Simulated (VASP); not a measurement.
**PrAs: 7 runs along one coordinate**

System: PrAs (2 atoms in the cell).
Method: Kohn-Sham DFT of a periodic cell, PBE, VASP PAW PBE potentials, recommended, spin-polarised (VASP 6.6.1).

The 7 runs differ only in the geometry, by an even scaling of the cell at fixed fractional positions. The structure derives from a Materials Project entry.

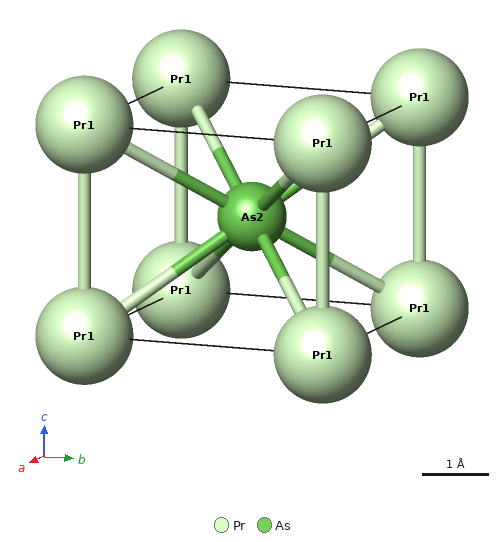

Figure 1. The structure of run 4 (ball-and-stick view of the cell of the calculation, seen slightly off an axis; atoms are numbered from 1 in the order of the input).

**INCAR of run 4**
```
ALGO = Normal ; EDIFF = 1E-7
ENCUT = 520 ; GGA = PE
ISIF = 2 ; ISMEAR = -1
ISPIN = 2 ; LASPH = True
LCHARG = False ; LMAXMIX = 6
LORBIT = 11 ; LREAL = False
LWAVE = False ; MAGMOM = 2 0
NBANDS = 20 ; NELM = 120
PREC = Accurate ; SIGMA = 0.05
```

**KPOINTS of run 4**
```
k-points
0
Gamma
  7 7 8
```

**POSCAR of run 4**
```
PrAs
1.0
    3.9246960000      0.0000000000      0.0000000000
    0.0000000000      3.9246960000      0.0000000000
    0.0000000000      0.0000000000      3.2809830000
Pr As
1 1
Direct
    0.0000000000      0.0000000000      0.0000000000
    0.5000000000      0.5000000000      0.5000000000
```

Command:
```bash
cat potpaw_PBE.64/Pr/POTCAR potpaw_PBE.64/As/POTCAR > POTCAR
mpirun -np 1 vasp_std > vasp.out
```

Lattice vectors (Å) and fractional positions of run 4:
```
   3.924696    0.000000    0.000000
   0.000000    3.924696    0.000000
   0.000000    0.000000    3.280983
Pr  0.000000  0.000000  0.000000
As  0.500000  0.500000  0.500000
```

Run 2 has the same physical settings and fractional positions; its lattice vectors (Å) are:
```
   3.871653    0.000000    0.000000
   0.000000    3.871653    0.000000
   0.000000    0.000000    3.236640
```

**Results, with one run withheld**

```tsv
run	volume per atom (Å³)	free energy per atom, from the lowest run given (meV)	pressure (GPa)
1	23.753	0.00	0.45
2	24.258	?	?
3	24.764	4.77	−2.01
4	25.269	12.57	−3.05
5	25.774	23.41	−3.96
6	26.280	37.00	−4.78
7	26.785	53.02	−5.51
```

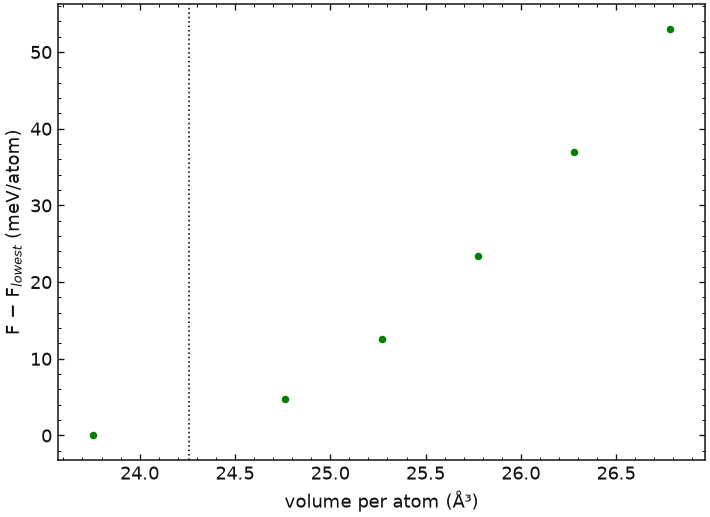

Figure 2. Free energy per atom of the runs given; the dotted line marks run 2.

Estimate the energy of run 2 from the others.

A cubic polynomial in V^(−2/3) (the Birch–Murnaghan form), fitted to the 6 runs given, misses them by at most 0.01 meV per atom. With x = V^(−2/3) − 0.11572 Å⁻², it reads F = 15.156 − 6634.6 x + 7.0304e+05 x² + 1.7398e+06 x³ (meV per atom). At run 2 it gives 0.44 meV per atom, and the run itself gives 0.44. The slope of the fit gives a pressure −dF/dV of −0.78 GPa there, and the run prints −0.83 GPa. The two needn't agree exactly: the fit is approximate, and the printed stress carries an error of its own. The fit has its minimum at 23.949 Å³ per atom, where V d²F/dV² gives 62.6 GPa. Cell shape and fractional positions are held, so this is the stiffness under even scaling; the relaxed bulk modulus wasn't computed.

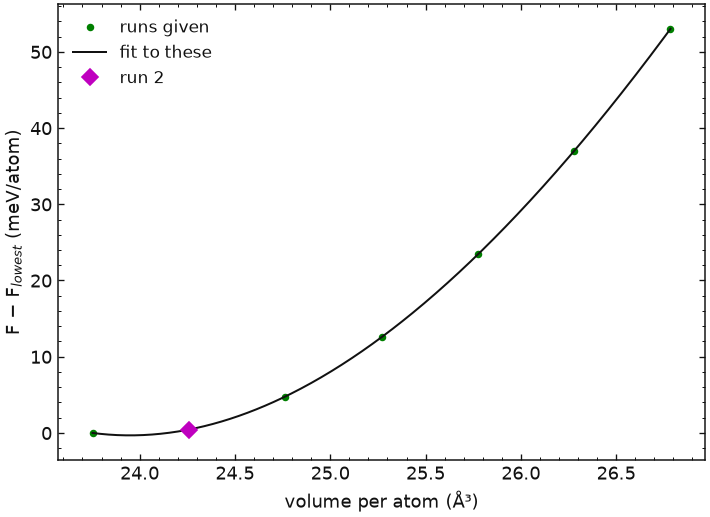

Figure 3. The fit and the withheld run.

**OSZICAR and lines of OUTCAR (run 2)**
```
N       E                     dE             d eps       ncg     rms          rms(c)
DAV:   1     0.122425665935E+03    0.12243E+03   -0.70562E+03  4736   0.170E+03
DAV:   2     0.135264216324E+01   -0.12107E+03   -0.10646E+03  5932   0.242E+02
DAV:   3    -0.143353400124E+02   -0.15688E+02   -0.14989E+02  6284   0.115E+02
DAV:   4    -0.148657709227E+02   -0.53043E+00   -0.52155E+00  7200   0.158E+01
DAV:   5    -0.148806948153E+02   -0.14924E-01   -0.14876E-01  5572   0.215E+00    0.317E+01
DAV:   6    -0.405476975713E+02   -0.25667E+02   -0.13592E+02  5808   0.925E+01    0.700E+01
DAV:   7    -0.122054914791E+02    0.28342E+02   -0.11985E+02  5844   0.885E+01    0.258E+01
DAV:   8    -0.124710126028E+02   -0.26552E+00   -0.21478E+00  6452   0.105E+01    0.756E+00
DAV:   9    -0.124508528283E+02    0.20160E-01   -0.42212E-01  6404   0.671E+00    0.363E+00
DAV:  10    -0.125302690705E+02   -0.79416E-01   -0.88407E-01  5876   0.719E+00    0.437E+00
DAV:  11    -0.125234830988E+02    0.67860E-02   -0.58491E-02  6636   0.234E+00    0.248E+00
DAV:  12    -0.125187177068E+02    0.47654E-02   -0.97955E-02  6584   0.178E+00    0.167E+00
DAV:  13    -0.125200473978E+02   -0.13297E-02   -0.79183E-03  6544   0.753E-01    0.129E+00
DAV:  14    -0.125202279421E+02   -0.18054E-03   -0.10277E-02  6312   0.819E-01    0.799E-01
DAV:  15    -0.125195074472E+02    0.72049E-03   -0.18112E-02  6460   0.891E-01    0.425E-01
DAV:  16    -0.125216581347E+02   -0.21507E-02   -0.51119E-03  6220   0.584E-01    0.342E-01
DAV:  17    -0.125209047674E+02    0.75337E-03   -0.28244E-03  6460   0.507E-01    0.148E-01
DAV:  18    -0.125212569011E+02   -0.35213E-03   -0.11060E-03  6060   0.253E-01    0.883E-02
DAV:  19    -0.125212664073E+02   -0.95062E-05   -0.14745E-04  6460   0.127E-01    0.303E-02
DAV:  20    -0.125212701356E+02   -0.37283E-05   -0.77720E-06  6596   0.254E-02    0.125E-02
DAV:  21    -0.125212701644E+02   -0.28832E-07   -0.16497E-06  6528   0.111E-02    0.595E-03
DAV:  22    -0.125212701380E+02    0.26369E-07   -0.52652E-07  3872   0.649E-03
   1 F= -.12521270E+02 E0= -.12488805E+02  d E =-.649310E-01  mag=     2.4062
[... from OUTCAR:]
  free energy    TOTEN  =       -12.52127014 eV
  energy without entropy =      -12.45633915  energy(sigma->0) =      -12.48880465
 E-fermi :   6.8887     XC(G=0): -10.6225     alpha+bet :-14.1184
  free  energy   TOTEN  =       -12.5212701380 eV
  energy  without entropy=      -12.4563391539  energy(sigma->0) =      -12.48880465
```

Wall time of the runs with 2 atoms in the input: PBE single point, 77 s; PBE equation of state (6 runs), 73 to 98 s each. They ran on one MPI rank of Intel Xeon 6975P-C (Granite Rapids). This isn't a like-for-like benchmark. The hosts were shared, so the times are rough.
